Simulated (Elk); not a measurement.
System: TiW (space group Cmmm).

Computed with Elk 11.2.3 (patched build): all-electron LAPW DFT, no spin polarisation; energies at scaled volumes of the given cell, shape and fractions fixed, counted from the fit's minimum, third-order Birch-Murnaghan fit. All runs: no spin polarisation.

- k mesh: 10×10×6
- occupations: Fermi–Dirac
- smearing width: 0.05 eV
- potentials: APW+lo converged

Predict the energy against volume, with one curve for each functional. The cases: PBEsol; LDA.

The fitted equilibrium volumes, smallest first, are LDA 15.228, PBEsol 15.640 Å³/atom. The fitted bulk moduli, smallest first, are PBEsol 208.6, LDA 219.2 GPa.

PBEsol:
```
volume (Å³/atom)  energy (meV/atom)
           15.09              13.24
           15.41               2.20
           15.73               0.37
           16.06               6.86
           16.38              20.95
           16.70              41.94
           17.02              69.13
```

LDA:
```
volume (Å³/atom)  energy (meV/atom)
           15.09                  1
           15.41                  2
           15.73                 11
           16.06                 28
           16.38                 53
           16.70                 84
           17.02                120
```

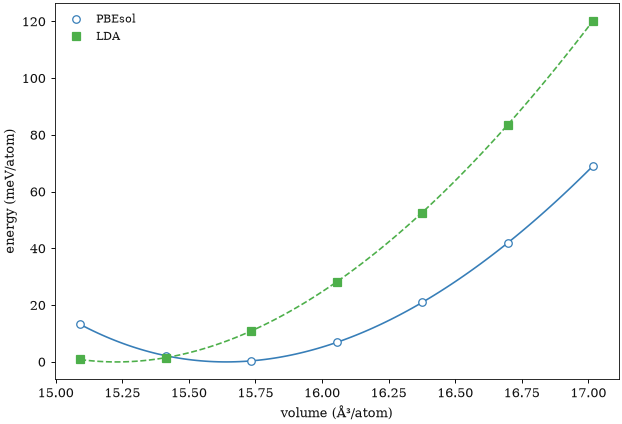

Note: the atomic fractions, and in a volume scan the shape, are frozen while scaling, which makes layered, chain and framework solids too stiff.

Wall-clock times with 2 atoms in the input: PBEsol single point, 58 min on 2 threads of AMD EPYC (Zen 3); LDA equation of state, 87 min on 2 threads of Intel Xeon at 2.5 GHz (Skylake/Cascade Lake). Launch command: `OMP_NUM_THREADS=2 elk`. Each time covers all that its run computed. The hosts were shared with other jobs, which can slow a run.
